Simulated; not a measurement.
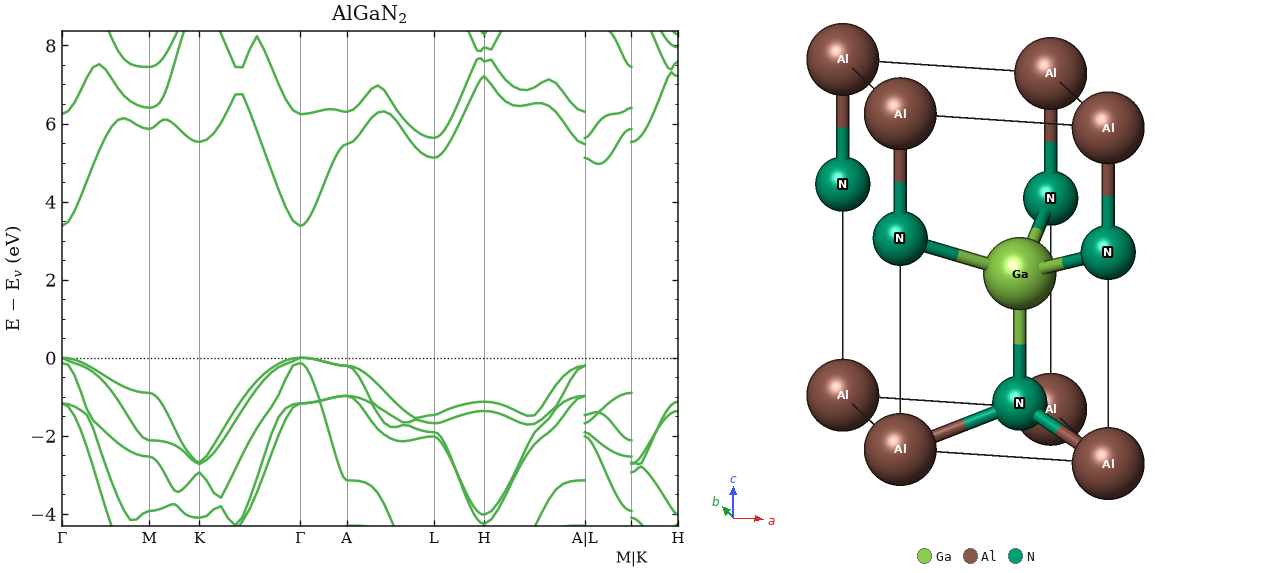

Band structure, beside the structure. Energies are counted from the top of the valence band.

Structure: AlGaN$_{2}$, space group P3m1 (No. 156), 4 atoms in the cell; a = 3.145 Å, c = 5.097 Å (hexagonal axes).

r2SCAN, built-in PAW, no spin polarisation, no spin-orbit coupling, 10×10×5 k mesh, 500 eV cutoff.

**What does the band structure say about the gap?**

A wide-gap semiconductor or insulator. The gap along this path is 3.38 eV and direct: both edges lie at Γ.

**What are the direct gaps at M, L and H?**

The direct gaps are 6.76 eV at M, 6.59 eV at L and 8.34 eV at H.

The PAW data sets were made with another functional. LDA, GGA and most meta-GGA functionals understate gaps. The cell comes from a database of computed structures, and whether it is the stable form of this composition wasn't checked.

A run of the r2SCAN band structure behind this (4 atoms in its input) needed 19 s of wall time on 2 threads of Arm Neoverse N1, with a peak memory of 0.45 GiB. The host was shared with other jobs. The program was a development build.
